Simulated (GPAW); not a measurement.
# GeS (Pnma) in GPAW: Wannier functions with PBE

Aim: the Wannier functions of GeS with PBE.

Program: GPAW 26.7.0. These are calculated values, not measurements. Logs are shortened: lines on timing, memory, paths and dates and some standing lists are left out, and cuts for length are marked. The log counts tension as positive stress, the text compression.

## (1) The structure

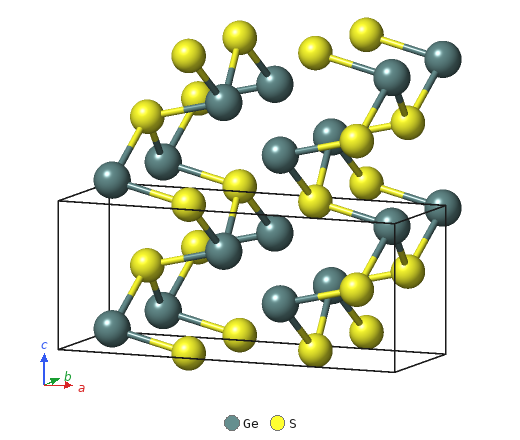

The structure, seen slightly off an axis (germanium teal, sulfur yellow).

## (2) Wannier functions, PBE

File run.py:

```python
import json
import numpy as np
from ase import Atoms
from ase.dft.bandgap import bandgap
from ase.dft.wannier import Wannier
from ase.io import write
from ase.units import GPa
from gpaw import GPAW, PW

atoms = Atoms(['Ge', 'Ge', 'Ge', 'Ge', 'S', 'S', 'S', 'S'],
              cell=[[10.481, 0.0, 0.0],
                    [0.0, 3.646, 0.0],
                    [0.0, 0.0, 4.299]],
              scaled_positions=[[0.8779, 0.75, 0.8723],
                                [0.6221, 0.25, 0.3723],
                                [0.3779, 0.75, 0.6277],
                                [0.1221, 0.25, 0.1277],
                                [0.1505, 0.75, 0.4977],
                                [0.3495, 0.25, 0.9977],
                                [0.6505, 0.75, 0.0023],
                                [0.8495, 0.25, 0.5023]],
              pbc=True)

calc = GPAW(mode=PW(600),
            xc='PBE',
            kpts={'size': (3, 7, 6), 'gamma': True},
            occupations={'name': 'fermi-dirac', 'width': 0.05},
            nbands=37,
            convergence={'density': 1e-05, 'energy': 1e-05},
            maxiter=150,
            txt='gpaw.txt')
atoms.calc = calc
energy = atoms.get_potential_energy()
forces = atoms.get_forces()
stress = atoms.get_stress()
calc.write('gs.gpw')
write('result.traj', atoms)
print(f'Energy: {energy:.6f} eV')
print('Forces (eV/A):')
print(forces.round(4))
print('Stress (GPa):', (stress / GPa).round(3))
print('Fermi level:', round(calc.get_fermi_level(), 4), 'eV')
print(f'Gap: {bandgap(calc)[0]:.4f} eV, direct: {bandgap(calc, direct=True)[0]:.4f} eV')

nocc = int(round(calc.get_number_of_electrons() / 2))
full = calc.fixed_density(kpts={'size': (3, 4, 4), 'gamma': True}, symmetry='off', nbands=nocc + 6,
                          convergence={'bands': nocc}, txt='full.txt')
wan, values = None, []
for seed in range(6):  # several starts, since the search can end in a local maximum
    trial = Wannier(nwannier=nocc, calc=full, nbands=nocc, functional='std',
                    initialwannier='orbitals' if seed == 0 else 'random', rng=np.random.RandomState(seed))
    trial.localize(tolerance=1e-6)
    values.append(trial.get_functional_value())
    print(f'start {seed}: functional {values[-1]:.5f}', flush=True)
    if values[-1] == max(values):
        wan = trial
wan.localize(step=0.1, tolerance=1e-8)
wan.translate_all_to_cell((0, 0, 0))
centres, spreads = wan.get_centers(), wan.get_spreads()
for x, s in zip(centres, spreads):
    d = np.linalg.norm(atoms.repeat(3).positions - atoms.cell.sum(0) - x, axis=1)
    print(x.round(4), f'spread {s:.4f} A^2, nearest {atoms[d.argmin() % len(atoms)].symbol} at {d.min():.3f} A')
onsite = wan.get_hopping((0, 0, 0)).diagonal().real
print('On-site energies:', onsite.round(4))
json.dump({'centres': centres.tolist(), 'spreads': spreads.tolist(), 'onsite': onsite.tolist(), 'values': values},
          open('wannier.json', 'w'))
```

Potentials or basis: GPAW PAW data sets (gpaw-data 1.2.1), pw.

The run is started by

```console
OMP_NUM_THREADS=1 python run.py
```

gpaw.txt:

```text
__  _  _
 | _ |_)|_||  |
 |__||  | ||/\| - 26.7.0

Input parameters:
  mode=PW(ecut=600.0),
  convergence={'density': 1e-05, 'energy': 1e-05},
  kpts=MonkhorstPack(size=(3, 7, 6), gamma=True),
  maxiter=150,
  nbands=37,
  occupations=Occupations(name='fermi-dirac', width=0.05),
  xc=XC(name='PBE')

Diagonalizing LCAO Hamiltonian
Converting LCAO to pw mode
   .-------------------------.
  /|                     Ge  |
 * |       SGe               |
 | |  S                      |
 | |                    S    |
 | .--------------Ge---------.
 |/  Ge                     /
 *-------------------------*

Atoms  # Å, Bohr magnetons
|   | symbol |        x |        y |        z |    initial magnetic moments |
|---|--------|----------|----------|----------|-----------------------------|
| 0 |     Ge | 9.201270 | 2.734500 | 3.750018 | ( 0.0000,  0.0000,  0.0000) |
| 1 |     Ge | 6.520230 | 0.911500 | 1.600518 | ( 0.0000,  0.0000,  0.0000) |
| 2 |     Ge | 3.960770 | 2.734500 | 2.698482 | ( 0.0000,  0.0000,  0.0000) |
| 3 |     Ge | 1.279730 | 0.911500 | 0.548982 | ( 0.0000,  0.0000,  0.0000) |
| 4 |      S | 1.577390 | 2.734500 | 2.139612 | ( 0.0000,  0.0000,  0.0000) |
| 5 |      S | 3.663109 | 0.911500 | 4.289112 | ( 0.0000,  0.0000,  0.0000) |
| 6 |      S | 6.817890 | 2.734500 | 0.009888 | ( 0.0000,  0.0000,  0.0000) |
| 7 |      S | 8.903609 | 0.911500 | 2.159388 | ( 0.0000,  0.0000,  0.0000) |

Unit cell  # Å
| periodic |         x |        y |        z |   lengths |    angles |
|----------|-----------|----------|----------|-----------|-----------|
|      yes | 10.481000 | 0.000000 | 0.000000 | 10.481000 | 90.000000 |
|      yes |  0.000000 | 3.646000 | 0.000000 |  3.646000 | 90.000000 |
|      yes |  0.000000 | 0.000000 | 4.299000 |  4.299000 | 90.000000 |

Number of symmetries: 2
Symmetry operations  # r_c * U_cc + t_c -> r_c
|   | kind |            matrix            |
|---|------|------------------------------|
| 0 |  E   |  1, 0, 0,  0, 1, 0,  0, 0, 1 |
| 1 |  i   | -1, 0, 0,  0,-1, 0,  0, 0,-1 |

BZ-sampling:
  Number of BZ points: 126
  Number of IBZ points: 64

  Monkhorst-Pack size: [3, 7, 6]
  Monkhorst-Pack shift: [0.0, 0.0, 0.08333333333333333]

K-points  # in reciprocal-cell coordinates
|     |                                coordinates |     weight |
|-----|--------------------------------------------|------------|
|   0 | (  0.00000000,   0.00000000,   0.00000000) | 0.00793651 |
|   1 | (  0.00000000,   0.00000000,   0.16666667) | 0.01587302 |
|   2 | (  0.00000000,   0.00000000,   0.33333333) | 0.01587302 |
|   3 | (  0.00000000,   0.00000000,   0.50000000) | 0.00793651 |
|   4 | (  0.00000000,   0.14285714,  -0.33333333) | 0.01587302 |
|   5 | (  0.00000000,   0.14285714,  -0.16666667) | 0.01587302 |
|   6 | (  0.00000000,   0.14285714,   0.00000000) | 0.01587302 |
|   7 | (  0.00000000,   0.14285714,   0.16666667) | 0.01587302 |
|   8 | (  0.00000000,   0.14285714,   0.33333333) | 0.01587302 |
|   9 | (  0.00000000,   0.14285714,   0.50000000) | 0.01587302 |
| ... |                                            |            |
|  63 | (  0.33333333,   0.42857143,   0.50000000) | 0.01587302 |

Plane wave coefficients: 5516
Cutoff: 600.0 eV

Spin-components: 1 (collinear spins)
Bands:           37
Projectors:      40
Spin-degeneracy: 2
Datatype:        complex128

Parallelization:
  kpt:    1
  domain: 1
  band:   1

Density:
  Valence electrons: 40.0
  Components: 1
  Grid points: [60 21 25]
  Charge: 0.0  # |e|

Potential:
  Grid points: [60 21 25]

species:
  Ge:
    name:    Germanium
    Z:       32.0
    valence: 4
    core:    28
    charge:  0.0  # [|e|]
    compensation charges:
      type: gauss
      rc: 0.32  # [Å]
      lmax: 2
    cutoffs:
      filter: 1.77  # [Å]
      core: 3.42  # [Å]
    projectors
    | kind |    occ | energy [eV] | rcut [Å] |
    |------|--------|-------------|----------|
    |   4s |  2.000 |     -11.726 |    1.005 |
    |   4p |  2.000 |      -3.896 |    1.005 |
    |    s |        |      15.485 |    1.005 |
    |    p |        |      23.315 |    1.005 |
    |    d |        |       0.000 |    1.005 |

    Using partial waves for Ge as LCAO basis

  S:
    name:    Sulfur
    Z:       16.0
    valence: 6
    core:    10
    charge:  0.0  # [|e|]
    compensation charges:
      type: gauss
      rc: 0.24  # [Å]
      lmax: 2
    cutoffs:
      filter: 1.77  # [Å]
      core: 1.66  # [Å]
    projectors
    | kind |    occ | energy [eV] | rcut [Å] |
    |------|--------|-------------|----------|
    |   3s |  2.000 |     -17.254 |    0.974 |
    |   3p |  4.000 |      -7.008 |    0.979 |
    |    s |        |       9.957 |    0.974 |
    |    p |        |      20.203 |    0.979 |
    |    d |        |       0.000 |    0.900 |

    Using partial waves for S as LCAO basis

Reference energy: -271821.031000  # eV

eigensolver:
  PPCG
  Converge bands: occupied
  niter=2

density mixing:
  MSR1-Mixer
  Pratt-step length: 0.05
  Maximum mixing coefficient: 0.75
  Old densities: 10
  SVD Regularization: 0.005
  Good broyden scale: 1.0
  Trust region scale: 1.0
  Backstep threshold: 4.0
  History deletion threshold: 6.0
  Fourier metric: weight=20.0, sigma=0.015

occupation numbers:
  Fermi-Dirac:
    width: 0.0500  # eV

poisson solver:
  ecut: 4800.0  # eV

xc functional:
  name: PBE with 2 nearest neighbor stencil

convergence criteria:
- Maximum integral of absolute [dens]ity change: 1e-05 electrons / valence electron
- Maximum [total energy] change in last 3 cyles: 1e-05 eV / valence electron
- Maximum integral of absolute [eigenst]ate change: 4e-08 eV^2 / valence electron
maximum number of iterations: 150

SCF iterations
|iter     | |      energy | eigst |  dens |
|---------|-|-------------|-------|-------|
|iter:   1| |  -37.111810 | +0.18 |       |
|iter:   2| |  -37.094304 | -1.80 | -1.01 |
|iter:   3| |  -36.590926 | -1.94 | -1.05 |
|iter:   4| |  -36.561985 | -2.66 | -1.52 |
|iter:   5| |  -36.562119 | -3.45 | -1.98 |
|iter:   6| |  -36.558876 | -3.87 | -2.27 |
|iter:   7| |  -36.556625 | -4.56 | -2.47 |
|iter:   8| |  -36.556651 | -6.09 | -3.19 |
|iter:   9| |  -36.556654c| -7.34 | -3.76 |
|iter:  10| |  -36.556654c| -7.50c| -4.42 |
|iter:  11| |  -36.556654c| -8.30c| -5.09c|

Converged in 11 steps
Energy contributions relative to reference atoms: (reference = -271821.031000)

Energy contributions:
  Kinetic:          55.248518
  Coulomb:         -54.865450
  Zero:              0.394748
  External:          0.000000
  Xc:              -37.334469
  Entropy:          -0.000001
  Spinorbit:         0.000000
  ----------------------------
  Free energy:     -36.556654
  Extrapolated:    -36.556654

dipole moment: (0.001305, 0.000454, 0.000535)  # |e|*Ang

Fermi level: 6.381
Eigenvalues  # (at kpt = [0.000, 0.000, 0.000])
| band index |      eig [eV] | occ [0-2] |
|------------|---------------|-----------|
|          0 |        -8.839 |     2.000 |
|        ... |               |           |
|         12 |         2.289 |     2.000 |
|         13 |         2.667 |     2.000 |
|         14 |         3.573 |     2.000 |
|         15 |         3.729 |     2.000 |
|         16 |         4.118 |     2.000 |
|         17 |         4.960 |     2.000 |
[... 8 lines left out ...]
|         26 |         9.758 |     0.000 |
|         27 |        10.507 |     0.000 |
|        ... |               |           |
|         36 |        14.416 |     0.000 |

Gap: 1.114 eV
Transition (v -> c):
  (s=0, k=0, n=19, [0.00, 0.00, 0.00]) -> (s=0, k=0, n=20, [0.00, 0.00, 0.00])
No difference between direct/indirect transitions

Forces  # eV/Ang
|        x |        y |        z |
|----------|----------|----------|
|  0.12830 |  0.00000 |  0.14087 |  # Ge   0
| -0.12831 | -0.00000 |  0.14089 |  # Ge   1
|  0.12831 |  0.00000 | -0.14089 |  # Ge   2
| -0.12830 | -0.00000 | -0.14087 |  # Ge   3
| -0.06491 |  0.00001 |  0.14028 |  # S    4
|  0.06509 | -0.00002 |  0.14022 |  # S    5
| -0.06509 |  0.00002 | -0.14022 |  # S    6
|  0.06491 | -0.00001 | -0.14028 |  # S    7

Stress tensor  # eV/Ang^3
|         x |         y |         z |
|-----------|-----------|-----------|
| -0.013606 |  0.000000 |  0.000000 |
|  0.000000 | -0.015967 | -0.000000 |
|  0.000000 | -0.000000 | -0.015156 |

# Writing to gs.gpw (mode='')
```

full.txt:

```text
Diagonalizing LCAO Hamiltonian
Converting LCAO to pw mode
convergence criteria:
- Maximum integral of absolute [eigenst]ate change: 4e-08 eV^2 / valence electron
maximum number of iterations: 150

SCF iterations
|iter     | |      energy | eigst |  dens |
|---------|-|-------------|-------|-------|
|iter:   1| |             | -0.20 |       |
|iter:   2| |             | -2.00 |       |
|iter:   3| |             | -3.72 |       |
|iter:   4| |             | -5.01 |       |
|iter:   5| |             | -6.25 |       |
|iter:   6| |             | -7.35 |       |
|iter:   7| |             | -7.97c|       |
SCF steps: 7
  __  _  _
 | _ |_)|_||  |
 |__||  | ||/\| - 26.7.0

Input parameters:
  mode=PW(ecut=600.0),
  convergence={'bands': 20},
  gpts=array([60, 21, 25]),
  kpts=MonkhorstPack(size=(3, 4, 4), gamma=True),
  maxiter=150,
  nbands=26,
  occupations=Occupations(name='fermi-dirac', width=0.05),
  symmetry=Symmetry(point_group=False, time_reversal=False),
  xc=XC(name='PBE')
```

Run time: 7.6 min. Hardware: 1 thread of Arm Neoverse V1, shared host; peak memory 0.74 GiB.

What came out:

| Quantity | Value |
| --- | --- |
| Free energy | -36.5567 eV |
| Pressure | 2.4 GPa |
| Largest force | 0.191 eV/Å |
| Band gap on the k mesh | 1.11 eV, direct |
| Total Wannier spread | 37.89 Å² over 20 functions |

Forces in eV/Å, atoms in the order of the input:
```
Ge   0.128  0.000  0.141
Ge  -0.128  0.000  0.141
Ge   0.128  0.000 -0.141
Ge  -0.128  0.000 -0.141
S   -0.065  0.000  0.140
S    0.065  0.000  0.140
S   -0.065  0.000 -0.140
S    0.065  0.000 -0.140
```

Wannier centres (Å) and spreads (Å²):
```tsv
function	x	y	z	spread
1	8.153	0.911	1.979	1.733
2	1.260	2.734	2.526	1.807
3	7.569	2.735	4.129	1.733
4	4.243	2.735	2.450	2.482
5	2.328	2.735	2.320	1.733
6	2.913	0.911	0.173	1.732
7	3.983	0.907	0.375	1.805
8	0.997	0.911	0.300	2.482
9	1.518	2.139	1.648	1.726
10	3.723	1.509	3.801	1.725
11	8.963	0.315	2.650	1.725
12	6.758	3.330	0.501	1.725
13	9.484	2.735	3.999	2.482
14	8.962	1.506	2.652	1.727
15	9.221	0.913	1.773	1.807
16	6.500	2.734	3.922	1.807
17	1.518	3.330	1.648	1.725
18	6.758	2.139	0.501	1.726
19	6.238	0.911	1.849	2.482
20	3.720	0.319	3.793	1.730
```

Caveat: an odd mesh through Γ misses points on the zone boundary, where band edges often lie. As with any semilocal functional, this PBE gap is likely too small.
